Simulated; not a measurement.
# Au (Gold) (Fm-3m): reference runs

Reference runs on Au (Gold): the cell as given and a disturbed copy.

Program: an electronic-structure code. These are calculated values, not measurements. Logs are shortened: lines on timing, memory, paths and dates and some standing lists are left out, and cuts for length are marked.

## (1) Starting point

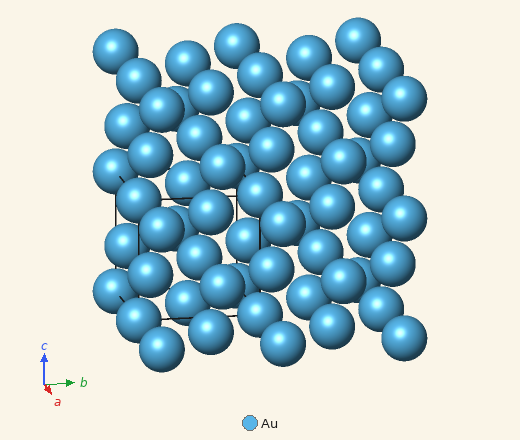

The structure, seen slightly off an axis (gold blue).

## (2) Single point, PBE

input.yaml

```yaml
crystal:
  lattice:
    - [0.0, 2.035, 2.035]
    - [2.035, 0.0, 2.035]
    - [2.035, 2.035, 0.0]
  atoms:
    - { symbol: Au, position: [0.0, 0.0, 0.0] }
hamiltonian:
  xc: pbe
  pseudopotentials: { kind: paw }
kpoints:
  mp_grid: { grid: [11, 11, 11] }
scf:
  occupations: { method: fermi_dirac, width: 0.05 }
output:
  forces: true
  stress: true
  eigenvalues: true
  write_density: true
  write_potential: true
  elf: true
  volumetric_format: npy
```

Potentials or basis: built-in PAW.

Run with:

```sh
$ dft run input.yaml --threads 1 --pin off --max-ram 2560MiB --backend cpu --events-out ev --progress --plain --runs-dir out
```

Output:

```text
Warning: RAYON_NUM_THREADS=1 ignored (pool sized by the plan → 1); use --threads N
Engine: dft, aarch64-unknown-linux-gnu
Pseudopotentials: kind: paw
Pseudopotential: Au, paw, valence charge 19, recommended cutoff 420 eV (normal), Au.paw
Functional definition: PBE
  parameter kappa = 0.804
  parameter beta = 0.06672455060314922
  exchange = pbe_x(kappa = kappa, mu = beta*pi^2/3)
  correlation = pbe_c(beta = beta)
Crystal: 1 atoms, lattice volume = 16.855 Å³
Basis set: ecut = 420 eV, 331 PW (Γ), exchange–correlation on 40×40×40 points (8 copies of the dense FFT grid, shifted against one another)
Bands: 14, of which v1, the nominal top of the filled ones, is band 10 counted from 1 (9 counted from 0)
Symmetry: 48 space group operations
Space group: Fm-3m (ITA 225), of the structure as read, at distance tolerance 2.6e-5 Å
k-points: 56 of 1331
Non-local potential: Au, projectors of the file, l = 0: 3, l = 1: 2, l = 2: 2, l = 3: 1
PAW form: soft (Blöchl's): semilocal exchange-correlation on the pseudo side does not see the compensation charge
PAW one-centre angular grid: Au, 590 points (default); XC on 64 Gauss nodes
Initial density: superposition of atomic densities (neutral atoms: chi_scale 0, normalization atom), corrected by the library's trained network
Initial wavefunctions: pseudopotential atomic-orbital guess
Functional: x = pbe(κ = 0.804, μ = 0.2195149727645171), c = pbe(β = 0.06672455060314922)
SCF iter   1: F=—  HF=-13149.301606 eV  |F-HF|=—  |Δ(HF+E_count)|=         —  Δρ=1.66e-3  dr2=1.26e-4  ethr=1.77e-3  ⟨swp⟩=4.7  Hψ=4035  notcnv=0
preconditioner: auto → none  [insulator: Δε(μ)=0.246 eV  Ē_g=16.169 eV  σ=0.050 eV  W_gap=0.83  n_scr=8 (ndim 8)  ℏωp=30.0 eV  f_vac=0.000  D(μ)=0.14/eV (n_scr^D=0)  ε∞_Penn≈4.4]
SCF iter   2: F=—  HF=-13149.301988 eV  |F-HF|=—  |Δ(HF+E_count)|=   3.82e-4  Δρ=8.49e-4  dr2=2.85e-5  ethr=6.65e-7  ⟨swp⟩=2.8  Hψ=1748  notcnv=0
SCF iter   3: F=—  HF=-13149.302070 eV  |F-HF|=—  |Δ(HF+E_count)|=   8.22e-5  Δρ=2.32e-4  dr2=7.28e-6  ethr=1.50e-7  ⟨swp⟩=2.0  Hψ=1082  notcnv=0
iter 4 did not close the SCF: its close was put off for the readings that it lacked (scf_convergence_deferred on its scf_iter line)
SCF iter   4: F=-13149.302070 eV  HF=-13149.302070 eV  |F-HF|=5.28e-8  |Δ(HF+E_count)|=   4.77e-7  Δρ=2.48e-5  dr2=2.48e-8  ethr=3.83e-8  ⟨swp⟩=2.0  Hψ=1056  notcnv=0
iter 5 did not close the SCF: its close was put off for the readings that it lacked (scf_convergence_deferred on its scf_iter line)
SCF iter   5: F=-13149.302070 eV  HF=-13149.302070 eV  |F-HF|=1.06e-9  |Δ(HF+E_count)|=   5.59e-8  Δρ=3.85e-6  dr2=8.03e-10  ethr=1.30e-10  ⟨swp⟩=2.0  Hψ=1291  notcnv=0
SCF iter   6: F=-13149.302070 eV  HF=-13149.302070 eV  |F-HF|=9.09e-12  |Δ(HF+E_count)|=   1.25e-9  Δρ=9.21e-7  dr2=6.02e-11  ethr=4.22e-12  ⟨swp⟩=4.8  Hψ=3639  notcnv=0
SCF 1 converged in 6 iterations: F = -13149.302070 eV  dr2 = 6.02e-11
SCF converged after 6 iterations
Free energy (F): -13149.302070 eV
Harris-Foulkes:  -13149.302070 eV  (|F-HF|=9.09e-12)
Internal energy: -13149.300674 eV  (E = F + TS)
E sigma→0 (E₀):  -13149.301372 eV
Entropy (-TS):   -0.001396 eV (-1.396 meV/atom)
Fermi energy:    20.981246 eV
--- Per-component energies (eV) ---
  E_band       = -201.696057
  E_kinetic    = 605.466710
  E_local      = -1687.790784  (includes V_loc(G=0)·N_el)
  E_nonlocal   = 74.217341
  E_hartree    = 721.813653
  E_xc         = -228.360189
  E_vxc        = -275.727763  (∫ρ·V_xc dr)
  E_paw        = -9706.717669  (= ΣΔE_a)
  E_vpaw       = -361.490673  (= ΣTr[D̂ρ^β])
  E_aug_tail   = 0.001496  (compensation charges beyond the density's cutoff)
  E_ewald      = -2927.931232
  E_smearing   = -0.001396  (= −TS)
  E_closure    = 0.000000  (closes the sum)
  Σ components = -13149.302070   (vs F -13149.302070, Δ=0.00e0)
--- Forces (eV/Å), atoms counted from 1 ---
  atom   1  Au     0.00000000     0.00000000    -0.00000000
  max |Σ_I F_I| component: 3.29e-32 eV/Å
--- Stress (GPa, compression-positive) ---
       10.792241       0.000000       0.000000
       -0.000000      10.792241       0.000000
        0.000000      -0.000000      10.792241
  P = ⅓ Tr σ = 10.7922 GPa (107.922 kbar)
--- Band table (eV; the first three rows and the last of 56) ---
  k-point 0: bands = ["-84.5328", "-35.8811", "-35.8811", "-35.8811", "10.9674", "16.2016", "16.2016", "16.2016", "17.7507", "17.7507", "35.4092", "39.4680", "39.4680", "39.4680"]
  k-point 1: bands = ["-84.5318", "-35.8995", "-35.8839", "-35.8839", "11.2571", "16.1099", "16.2986", "16.2986", "17.7096", "17.7096", "35.7334", "37.8637", "39.8145", "39.8145"]
  k-point 2: bands = ["-84.5291", "-35.9486", "-35.8913", "-35.8913", "12.0510", "15.9606", "16.4734", "16.4734", "17.7132", "17.7132", "34.7177", "36.5713", "40.6682", "40.6682"]
  k-point 55: bands = ["-84.5162", "-36.0415", "-36.0292", "-35.9657", "14.8935", "15.4318", "16.0196", "17.6390", "19.2088", "25.2320", "26.9170", "27.9090", "31.0944", "42.1494"]
```

rho_z.tsv:

```text
# z_ang	rho[e/angstrom^3]
# format = dft-planar-average/11
# lattice	0.000000000	2.035000000	2.035000000
# lattice	2.035000000	0.000000000	2.035000000
# lattice	2.035000000	2.035000000	0.000000000
# sites	1
# site	79	0.000000000	0.000000000	0.000000000
0.000000	2.371757e0
0.143896	2.284442e0
0.287792	2.043837e0
0.431689	1.700016e0
0.575585	1.315092e0
0.719481	9.488967e-1
[... 12 lines left out ...]
2.590132	2.043837e0
2.734028	2.284442e0
```

It took 1.1 s on 1 thread of Arm Neoverse V1, shared host; peak memory 0.26 GiB.

What came out:

```
Free energy            : -13149.3021 eV
Pressure               : 10.8 GPa
Band gap on the k mesh : none (metal or under the smearing width)
```

Levels at points of the mesh, in eV from the Fermi level:
| k point | band 7 | band 8 | band 9 | band 10 | band 11 | band 12 | band 13 | band 14 |
| --- | --- | --- | --- | --- | --- | --- | --- | --- |
| (0.00, 0.00, 0.00) | -4.78 | -4.78 | -3.23 | -3.23 | 14.43 | 18.49 | 18.49 | 18.49 |

The maps below are laid out on the conventional cell.

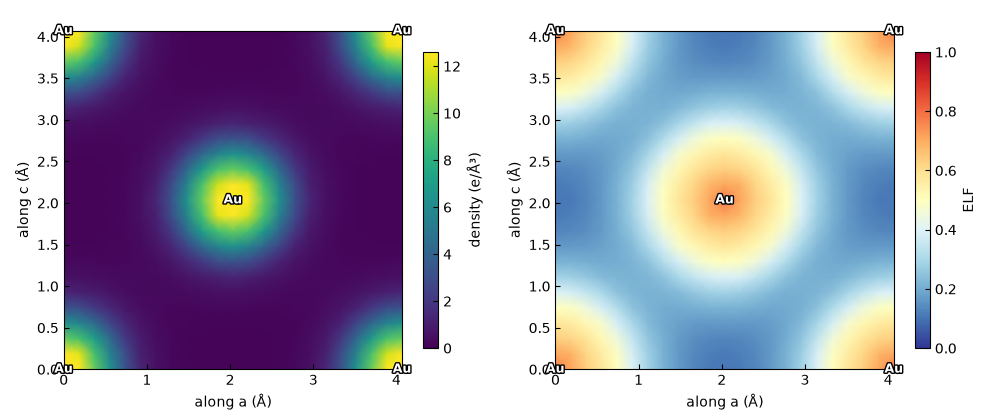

Density (left) and ELF (right) in the ac plane at y = 0.000 (fractional), which holds Au. Only atoms in the plane are labelled; the density scale stops at 12.60 e/Å³. Both are smooth pseudo-fields of the valence electrons: close to the nuclei they are not physical.

## (3) Single point, PBE (cell strained at random at fixed volume)

input.yaml: that of step 2 with these lines changed.

```diff
@@ -2,7 +2,7 @@
   lattice:
-    - [0.0, 2.035, 2.035]
-    - [2.035, 0.0, 2.035]
-    - [2.035, 2.035, 0.0]
+    - [0.059518, 2.032784, 2.023902]
+    - [2.062843, 0.030146, 2.053275]
+    - [2.074132, 2.073445, 0.018857]
   atoms:
-    - { symbol: Au, position: [0.0, 0.0, 0.0] }
+    - { symbol: Au, position: [-0.001896, -0.004175, 0.01853] }
 hamiltonian:
```

Potentials or basis: built-in PAW.

Run with:

```sh
$ dft run input.yaml --threads 1 --pin off --max-ram 2560MiB --backend cpu --events-out ev --progress --plain --runs-dir out
```

Run time: 11 s. Hardware: 1 thread of Arm Neoverse V1, shared host; peak memory 0.41 GiB.

The run converged. Its results:

* Free energy: -13149.2957 eV
* Pressure: 11.0 GPa
* Band gap on the k mesh: none (metal or under the smearing width)

Stress tensor (GPa, compression positive):
```
11.13 -2.20 -1.61
-2.20 10.97  0.26
-1.61  0.26 10.91
```

Levels at points of the mesh, in eV from the Fermi level:
```csv
k point,band 8,band 9,band 10,band 11,band 12,band 13
"(0.00, 0.00, 0.00)",-4.56,-3.23,-3.18,14.40,17.87,18.47
```

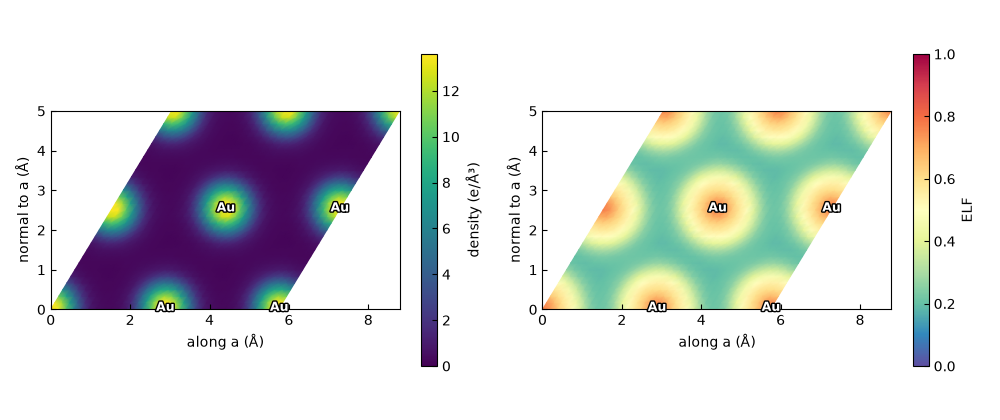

Density (left) and ELF (right) in the ac plane at y = 0.996 (fractional), which holds Au. Only atoms in the plane are labelled. Both are smooth pseudo-fields of the valence electrons: close to the nuclei they are not physical.

The run has no spin-orbit coupling, so splittings on Au are missing.
